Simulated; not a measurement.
# Calculations on SrO and related structures

## 1. Relaxation

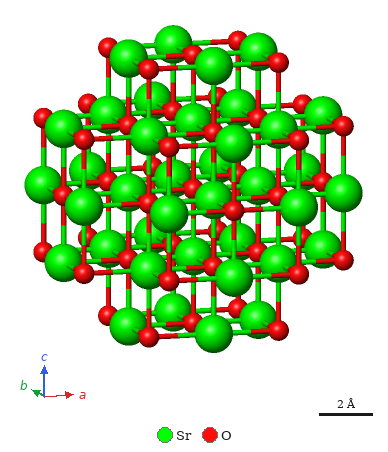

Starting structure of solid SrO (set up in Fm-3m). A ball-and-stick model of the conventional cell (4 times the calculation's cell), seen slightly off an axis. Lengths and directions refer to the drawn axes.

All numbers below come from DFT PBE, scalar-relativistic, plane waves, PAW.

Input
```yaml
crystal:
  lattice:
    - [0.0, 2.5698, 2.5698]
    - [2.5698, 0.0, 2.5698]
    - [2.5698, 2.5698, 0.0]
  atoms:
    - { symbol: Sr, position: [0.0, 0.0, 0.0] }
    - { symbol: O, position: [0.5, 0.5, 0.5] }
basis:
  ecutwfc: 420
kpoints:
  mp_grid: { grid: [8, 8, 8] }
hamiltonian:
  xc: pbe
scf:
  occupations: { method: gaussian, width: 0.02 }
output:
  forces: true
  stress: true
  eigenvalues: true
  write_density: true
  write_potential: true
  elf: true
  volumetric_format: npy
relax:
  adjacent_minimum: "off"
  f_tol: 0.005
  max_steps: 80
  cell: { stress_tol: 0.05 }
```

Launched with:
```bash
dft run input.yaml --threads 4 --pin off --max-ram 9216MiB --backend cpu --events-out ev --progress --plain --runs-dir out
```

Q: What does the optimiser find from here?

A: The atoms keep their places relative to the cell (all moves are under 0.005 Å). The volume changes by +3.3 %, with a = b = c 5.140 → 5.195 Å (+1.1 %). Among the contacts that change: Sr1–O2 2.570 → 2.597 Å. The space group stays Fm-3m (No. 225). The energy falls by 4.9 meV per atom in 4 accepted moves (6 points after the start). All forces vanish by symmetry, so only the cell relaxes. Pressure: 2.92 GPa at the start and 0.01 GPa at the end. The SCF was repeated twice at an unchanged geometry on a basis and grid sized afresh for the cell, which shifted the energy by 1.3 meV per atom at most. Cost: 2 s on 4 threads of Arm Neoverse V2, on a shared host, peak memory 0.29 GiB.

History of the run:

```csv
step,"E − E(0), meV/atom","pressure, GPa","volume, Å³/atom",note
0,0.00,2.92,16.971,
1,2.03,-2.56,18.032,
2,-3.44,-0.12,17.521,
3,-3.51,0.01,17.496,
4,-4.84,0.14,17.496,"same geometry, new basis"
5,-4.79,0.01,17.523,
6,-4.89,0.01,17.523,"same geometry, new basis"
```

The end point in the same view:

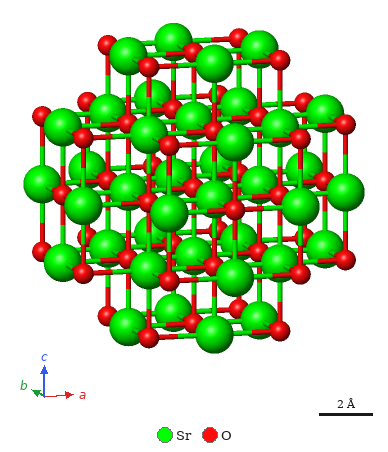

## 2. Relaxation

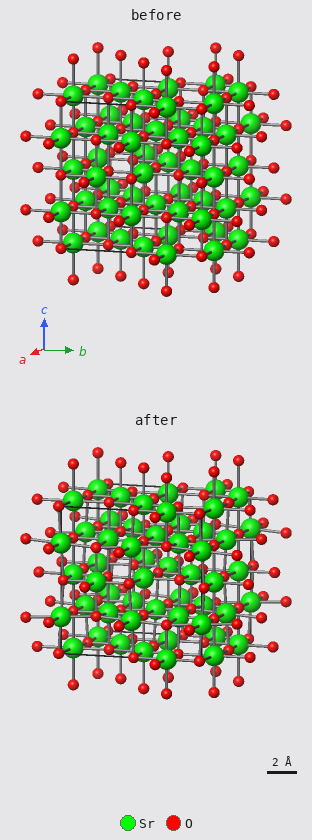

The structure of a defect cell of composition Sr$_{7}$O$_{8}$ before (top) and after (bottom) a relaxation, at one scale.

Style: ball-and-stick. Shown: the conventional cell (4 times the calculation's cell) (origin shifted), slightly off an axis. Lengths and directions refer to the drawn axes.

Case: Sr vacancy, atoms relaxed.

The calculation used DFT PBE, scalar-relativistic, plane waves, PAW.

Input
```yaml
crystal:
  lattice:
    - [0.0, 5.1947835166, -5.1947835166]
    - [5.1947835166, 5.1947835166, 0.0]
    - [5.1947835166, 0.0, -5.1947835166]
  atoms:
    - { symbol: Sr, position: [0.0, 0.5, 0.5] }
    - { symbol: Sr, position: [0.5, 0.0, 0.5] }
    - { symbol: Sr, position: [0.5, 0.5, 0.5] }
    - { symbol: Sr, position: [0.0, 0.0, 1.0] }
    - { symbol: Sr, position: [0.0, 0.5, 1.0] }
    - { symbol: Sr, position: [0.5, 0.0, 1.0] }
    - { symbol: Sr, position: [0.5, 0.5, 1.0] }
    - { symbol: O, position: [0.25, 0.75, 0.25] }
    - { symbol: O, position: [0.25, 0.25, 0.25] }
    - { symbol: O, position: [0.75, 0.75, 0.25] }
    - { symbol: O, position: [0.75, 0.25, 0.25] }
    - { symbol: O, position: [0.25, 0.75, 0.75] }
    - { symbol: O, position: [0.25, 0.25, 0.75] }
    - { symbol: O, position: [0.75, 0.75, 0.75] }
    - { symbol: O, position: [0.75, 0.25, 0.75] }
basis:
  ecutwfc: 420
kpoints:
  mp_grid: { grid: [4, 4, 4] }
hamiltonian:
  xc: pbe
scf:
  occupations: { method: gaussian, width: 0.05 }
output:
  forces: true
  stress: true
  eigenvalues: true
relax:
  adjacent_minimum: "off"
  f_tol: 0.02
  max_steps: 50
```

Command:
```bash
dft run input.yaml --threads 4 --pin off --max-ram 9216MiB --backend cpu --events-out ev --progress --plain --runs-dir out
```

### Describe what moved and what it gained.

After 3 geometry steps the energy has fallen by 0.687 eV per cell of the calculation. The largest force component goes from 1.3 to 0.00011 eV/Å. The largest moves, 0.17 Å, are those of O8, O9, O11, O12, O14 and O15. O9 goes along +b. Sr stays in place. The lattice vectors keep their values. Among the contacts that change: Sr7–O11 2.597 → 2.425 Å. Among the angles between lasting bonds that change: O9–Sr5–O11 90.0° → 97.6°, Sr1–O8–Sr6 180.0° → 172.4°, O9–Sr5–O12 90.0° → 82.4°. The run took 12 s on 4 threads of Arm Neoverse V2, on a shared host, peak memory 0.79 GiB.

Limits of the set-up: the periodic images lie only 7.3 Å apart, so the values are limited by the cell's size.

## 3. Path

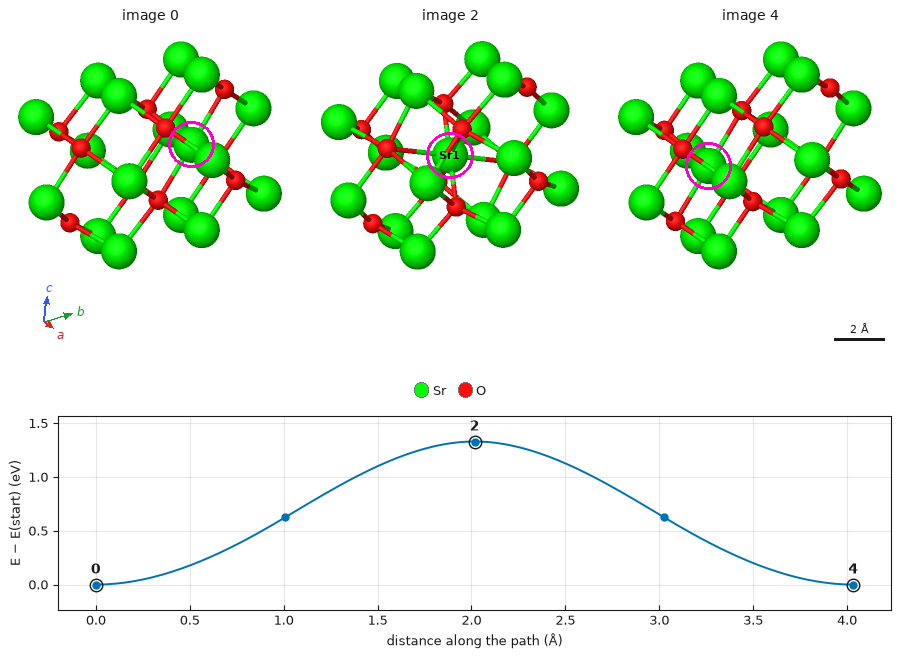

A nudged-elastic-band calculation for a defect cell of composition Sr7O8 with a Sr vacancy (15 atoms in the cell). Images are numbered from 0 (start) to 4 (end). The picture is a ball-and-stick view of the atoms within 4.8 Å of the middle of the path, seen slightly off an axis. The moving atom is ringed, with any periodic copies. Bonds to atoms that aren't drawn are left out.

Method: DFT PBE, scalar-relativistic, plane waves, PAW.

Input
```yaml
crystal:
  lattice:
    - [0.0, 5.1947835166, -5.1947835166]
    - [5.1947835166, 5.1947835166, 0.0]
    - [5.1947835166, 0.0, -5.1947835166]
  atoms:
    - { symbol: Sr, position: [0.0, 0.5, 0.5] }
    - { symbol: Sr, position: [0.5, 0.0, 0.5] }
    - { symbol: Sr, position: [0.5, 0.5, 0.5] }
    - { symbol: Sr, position: [0.0, 0.0, 1.0] }
    - { symbol: Sr, position: [0.0, 0.5, 1.0] }
    - { symbol: Sr, position: [0.5, 0.0, 1.0] }
    - { symbol: Sr, position: [0.5, 0.5, 1.0] }
    - { symbol: O, position: [0.2665638086, 0.7334361914, 0.2334361914] }
    - { symbol: O, position: [0.2665638086, 0.2665638086, 0.2334361914] }
    - { symbol: O, position: [0.75, 0.75, 0.25] }
    - { symbol: O, position: [0.7334361914, 0.2665638086, 0.2334361914] }
    - { symbol: O, position: [0.2665638086, 0.7334361914, 0.7665638086] }
    - { symbol: O, position: [0.25, 0.25, 0.75] }
    - { symbol: O, position: [0.7334361914, 0.7334361914, 0.7665638086] }
    - { symbol: O, position: [0.7334361914, 0.2665638086, 0.7665638086] }
basis:
  ecutwfc: 420
kpoints:
  mp_grid: { grid: [4, 4, 4] }
hamiltonian:
  xc: pbe
scf:
  occupations: { method: gaussian, width: 0.05 }
output:
  forces: true
neb:
  images: 3
  f_tol: 0.05
  max_iterations: 60
  order_check: false
  final_atoms:
    - { symbol: Sr, position: [0.0, 0.0, 0.5] }
    - { symbol: Sr, position: [0.5, 0.0, 0.5] }
    - { symbol: Sr, position: [0.5, 0.5, 0.5] }
    - { symbol: Sr, position: [0.0, 0.0, 1.0] }
    - { symbol: Sr, position: [0.0, 0.5, 1.0] }
    - { symbol: Sr, position: [0.5, 0.0, 1.0] }
    - { symbol: Sr, position: [0.5, 0.5, 1.0] }
    - { symbol: O, position: [0.2665638158, 0.7665638158, 0.2334361842] }
    - { symbol: O, position: [0.2665638158, 0.2334361842, 0.2334361842] }
    - { symbol: O, position: [0.7334361842, 0.7665638158, 0.2334361842] }
    - { symbol: O, position: [0.75, 0.25, 0.25] }
    - { symbol: O, position: [0.25, 0.75, 0.75] }
    - { symbol: O, position: [0.2665638158, 0.2334361842, 0.7665638158] }
    - { symbol: O, position: [0.7334361842, 0.7665638158, 0.7665638158] }
    - { symbol: O, position: [0.7334361842, 0.2334361842, 0.7665638158] }
  climbing: false
```

Run as
```bash
dft run input.yaml --threads 4 --pin off --max-ram 9216MiB --backend cpu --events-out ev --progress --plain --runs-dir out
```

### Read off the barrier and say what moves.

It is a vacancy jump: a nearby atom moves into the empty site and leaves its own site empty. A Sr atom travels furthest, 3.67 Å from end to end, along −b, on a straight line. At the highest image its nearest neighbour (O) is 2.22 Å away, against 2.60 Å at the start, and the surrounding atoms stand up to 0.28 Å off the mean of their end positions. The two ends have the same energy, and the highest point, image 2, lies 1.33 eV above the start. The band converged in 5 iterations. The largest component of the band force went from 3.2 to 0.022 eV/Å. No image climbed, so unless symmetry puts the highest image on the saddle point, the true maximum along this path can be higher.

Limits of the set-up: the periodic images lie only 7.3 Å apart, so the values are limited by the cell's size.
